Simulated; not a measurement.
System: BN.

Input file:

```
crystal:
  lattice:
    - [2.5005826953, 0.0, 0.0]
    - [-1.2502913476, 2.1655681384, 0.0]
    - [0.0, 0.0, 6.5236379111]
  atoms:
    - { symbol: B, position: [0.3333333333, 0.6666666667, 0.25] }
    - { symbol: B, position: [0.6666666667, 0.3333333333, 0.75] }
    - { symbol: "N", position: [0.3333333333, 0.6666666667, 0.75] }
    - { symbol: "N", position: [0.6666666667, 0.3333333333, 0.25] }
kpoints:
  mp_grid: { grid: [9, 9, 4] }
  band_path:
    path:
      - [0.0, 0.0, 0.0]
      - [0.5, 0.0, 0.0]
      - [0.3333333333, 0.3333333333, 0.0]
      - [0.0, 0.0, 0.5]
      - [0.5, 0.0, 0.5]
      - [0.3333333333, 0.3333333333, 0.5]
      - [0.302083, 0.302083, 0.0]
      - [0.0, 0.5, 0.0]
    npoints: 1
hamiltonian:
  xc: hse06
scf:
  occupations: { method: fixed }
  n_extra_bands: 5
output:
  forces: true
  stress: true
  eigenvalues: true
  write_density: true
  write_potential: true
  elf: true
  volumetric_format: npy
```

Launched as:

```sh
dft run input.yaml --threads 4 --pin off --max-ram 4608MiB --backend cpu --events-out ev --progress --plain --runs-dir out
```

Below, planes, directions and counts refer to the conventional cell (a = 2.50 Å, b = 2.50 Å, c = 6.52 Å, α = 90.00°, β = 90.00°, γ = 120.00°).

Space group P6₃/mmc; started from the measured structure prototype, which need not be the ambient phase.

All numbers below come from DFT, HSE06, plane waves, PAW.

Question: Predict the valence pseudo-density and electron localisation function between the atoms.

Answer: B–N (1.44 Å): ρ is about 1.8 e/Å³ halfway; the ELF peaks at about 0.95 between the atoms: a shared but strongly polarised pair.

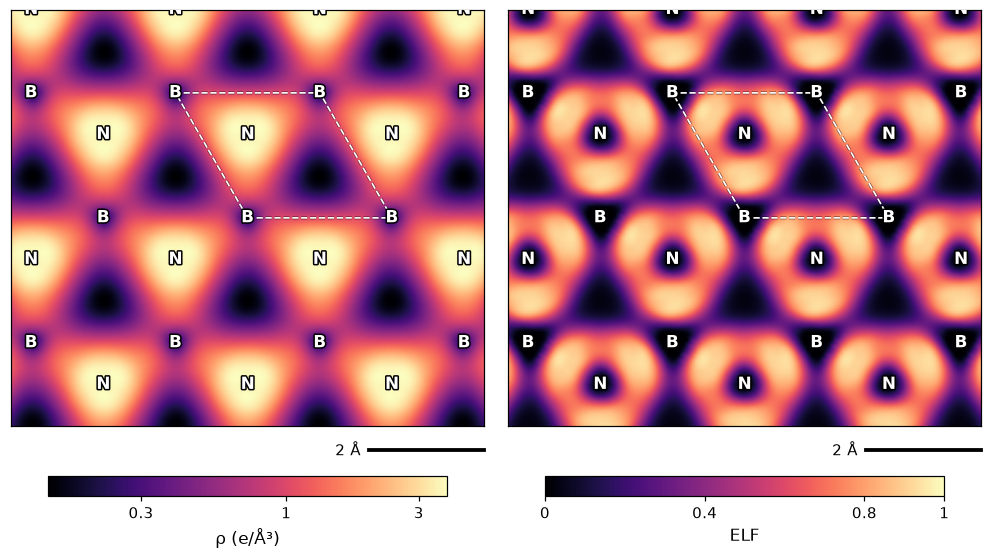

Computed valence pseudo-density and electron localisation function on the (001) plane of the conventional cell, in this order. 

The density is the valence pseudo-density of a PAW calculation; it isn't the true density close to the nuclei.

Cost: the HSE06 single point behind this (4 atoms in its input) took 59 s on 4 threads of Intel Xeon at 2.7 GHz, with a peak memory of 1.3 GiB. The host was shared with other jobs. The program was a development build.
